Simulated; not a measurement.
# GaP: 6 runs along one coordinate

System: GaP (2 atoms in the cell).
Method: DFT r2SCAN, scalar-relativistic, plane waves, PAW, no spin polarisation.

The 6 runs differ only in the geometry, by a strain of the cell at fixed fractional positions. Against run 4, the strain is εyy = η. The structure derives from an entry of the Crystallography Open Database.

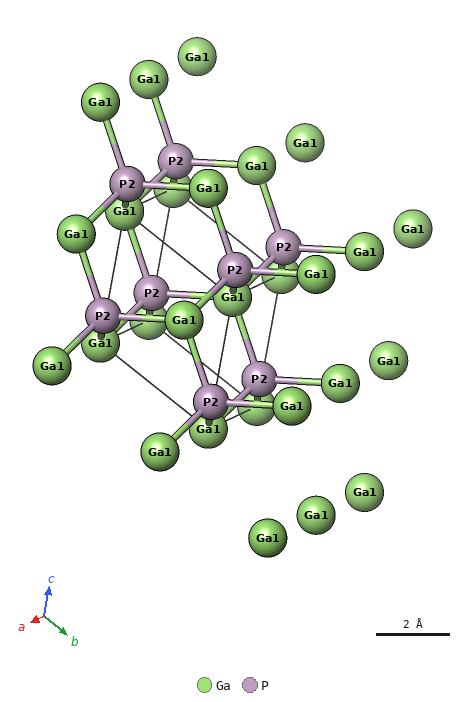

Figure 1. The structure of run 4 (ball-and-stick view of the reduced cell, repeated 2 × 2 × 2, seen slightly off an axis; atoms are numbered from 1 in the order of the input).

### Input of run 4
```yaml
crystal:
  lattice:
    - [0.0, 2.7525025, 2.72525]
    - [2.72525, 0.0, 2.72525]
    - [2.72525, 2.7525025, 0.0]
  atoms:
    - { symbol: Ga, position: [0.0, 0.0, 0.0] }
    - { symbol: P, position: [0.75, 0.75, 0.75] }
basis:
  ecutwfc: 500
kpoints:
  mp_grid: { grid: [8, 8, 8] }
hamiltonian:
  xc: r2scan
scf:
  occupations: { method: gaussian, width: 0.05 }
output:
  forces: true
  stress: true
  eigenvalues: true
```

Lattice vectors (Å) and fractional positions of run 4:
```
   0.000000    2.752502    2.725250
   2.725250    0.000000    2.725250
   2.725250    2.752502    0.000000
Ga  0.000000  0.000000  0.000000
P   0.750000  0.750000  0.750000
```

Run 3 differs from it as follows:
```diff
-    - [0.0, 2.7525025, 2.72525]
+    - [0.0, 2.670745, 2.72525]
-    - [2.72525, 2.7525025, 0.0]
+    - [2.72525, 2.670745, 0.0]
```

### Results, with one run withheld

| run | strain parameter η (%) | free energy per atom, from the lowest run given (meV) | pressure (GPa) | gap on the mesh (eV) |
| --- | --- | --- | --- | --- |
| 1 | −4.9505 | 14.22 | 3.93 | 1.41 |
| 2 | −3.9604 | 7.61 | 2.88 | 1.53 |
| 3 | −2.9703 | ? | ? | ? |
| 4 | 0.0000 | 0.00 | −0.82 | 1.86 |
| 5 | 1.9802 | 6.93 | −2.41 | 1.79 |
| 6 | 2.9703 | 12.92 | −3.15 | 1.75 |

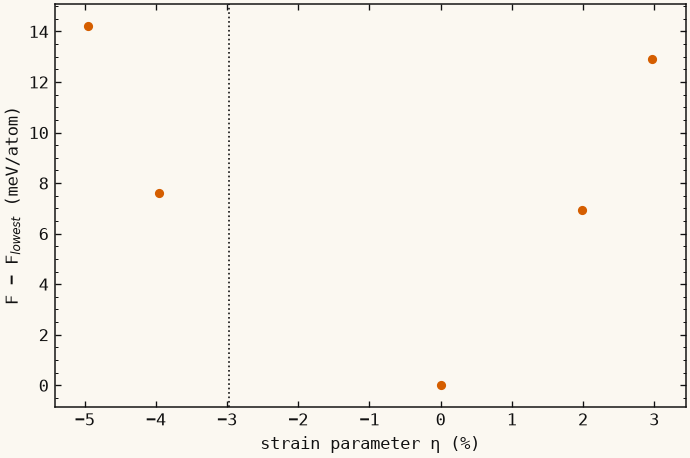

Figure 2. Free energy per atom of the runs given; the dotted line marks run 3.

Fit the runs given and predict run 3.

A cubic polynomial in the coordinate, fitted to the 5 runs given, misses them by under 0.01 meV per atom. With x = η + 0.7921, it reads F = −0.81389 + 0.31141 x + 0.91456 x² − 0.0071676 x³ (meV per atom). At run 3 it gives 2.92 meV per atom, and the run itself gives 2.93. The fit has its minimum at η = −0.9620 %. The gap on the mesh lies between 1.41 eV (run 1) and 1.86 eV (run 4); run 3 has 1.66 eV. These are gaps of this functional on this mesh, which can miss the band edges; they aren't the measured gap.

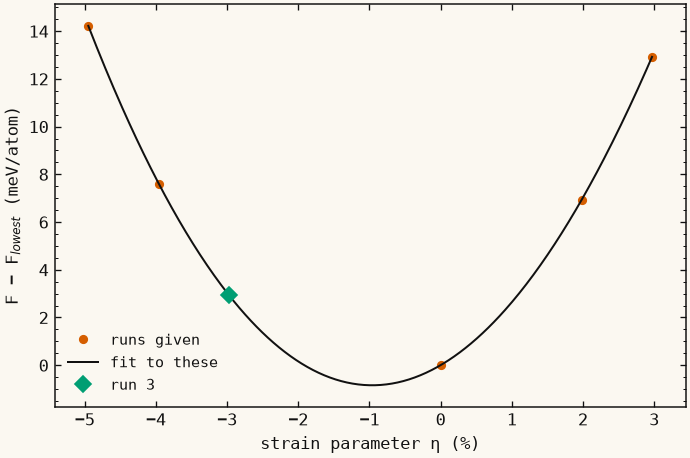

Figure 3. The fit and the withheld run.

### Output, shortened to warnings, some set-up lines, iterations and results (run 3)
```
Basis set: ecut = 500 eV, 965 PW (Γ), exchange–correlation on 120×120×120 points (64 copies of the dense FFT grid, shifted against one another)
Symmetry: 8 space group operations
k-points: 59 of 512 (time reversal used)
Initial density: superposition of atomic densities (neutral atoms: chi_scale 0, normalization atom), corrected by the library's trained network
[...]
SCF iter   1: F=—  HF=-4550.464998 eV  |F-HF|=—  |Δ(HF+E_count)|=         —  Δρ=8.77e-3  dr2=1.82e-2  dr2_τ=8.00e-3  ethr=1.77e-3  ⟨swp⟩=5.9  Hψ=5011  notcnv=0
SCF iter   2: F=—  HF=-4550.476678 eV  |F-HF|=—  |Δ(HF+E_count)|=   1.17e-2  Δρ=2.37e-3  dr2=3.10e-3  dr2_τ=9.84e-5  ethr=1.01e-4  ⟨swp⟩=2.6  Hψ=2070  notcnv=0
SCF iter   3: F=—  HF=-4550.475103 eV  |F-HF|=—  |Δ(HF+E_count)|=   1.57e-3  Δρ=1.71e-3  dr2=4.98e-4  dr2_τ=7.40e-6  ethr=1.72e-5  ⟨swp⟩=2.0  Hψ=1528  notcnv=0
SCF iter   4: F=—  HF=-4550.475340 eV  |F-HF|=—  |Δ(HF+E_count)|=   2.36e-4  Δρ=2.68e-4  dr2=4.89e-5  dr2_τ=5.92e-7  ethr=2.77e-6  ⟨swp⟩=2.8  Hψ=1283  notcnv=0
SCF iter   5: F=—  HF=-4550.475325 eV  |F-HF|=—  |Δ(HF+E_count)|=   1.45e-5  Δρ=9.49e-5  dr2=3.37e-6  dr2_τ=3.38e-8  ethr=2.72e-7  ⟨swp⟩=2.1  Hψ=956  notcnv=0
SCF iter   6: F=-4550.475324 eV  HF=-4550.475324 eV  |F-HF|=7.96e-8  |Δ(HF+E_count)|=   8.56e-7  Δρ=1.00e-5  dr2=3.88e-8  dr2_τ=3.60e-9  ethr=5.56e-10  ⟨swp⟩=5.1  Hψ=4636  …
SCF 1 converged in 6 iterations: F = -4550.475324 eV  dr2 = 3.88e-8
SCF converged after 6 iterations
Free energy (F): -4550.475324 eV
Harris-Foulkes:  -4550.475324 eV  (|F-HF|=7.96e-8)
Internal energy: -4550.475324 eV  (E = F + TS)
E sigma→0 (E₀):  -4550.475324 eV
Fermi energy:    8.065299 eV
--- Per-component energies (eV) ---
  E_band       = -63.841413
  E_kinetic    = 186.147253
  E_local      = -2189.027979  (includes V_loc(G=0)·N_el)
  E_nonlocal   = 460.436419
  E_hartree    = 1015.281746
  E_xc         = -121.339754
  E_vxc        = -125.322453  (∫ρ·V_xc dr)
  E_paw        = -2579.658676  (= ΣΔE_a)
  E_vpaw       = -432.679264  (= ΣTr[D̂ρ^β])
  E_aug_tail   = -0.000047  (compensation charges beyond the density's cutoff)
  E_vtau       = 6.033804  (kinetic-family band-sum trace: ∫τ·v_τ [+ j·A + Jᵃ·Aᵃ] dr)
  E_ewald      = -1321.570375
  E_core_change = -0.743912  (= ΣΔE_core)
  E_smearing   = -0.000000  (= −TS)
  E_closure    = 0.000000  (closes the sum)
  Σ components = -4550.475324   (vs F -4550.475324, Δ=0.00e0)
--- Forces (eV/Å), atoms counted from 1 ---
  atom   1  Ga    -0.00000000     0.00000000    -0.00000000
  atom   2  P      0.00000000     0.00000000    -0.00000000
  max |Σ_I F_I| component: 4.16e-17 eV/Å
--- Stress (GPa, compression-positive) ---
        1.358520       0.000000       0.000000
        0.000000       2.958530       0.000000
        0.000000       0.000000       1.358520
  P = ⅓ Tr σ = 1.8919 GPa (18.919 kbar)
```

Run times: 6 timed runs behind this (r2SCAN single point; inputs of 2 atoms) took 6.1 to 6.4 s of wall time each (median 6.2 s), on one thread (processor not recorded). The program was a development build.
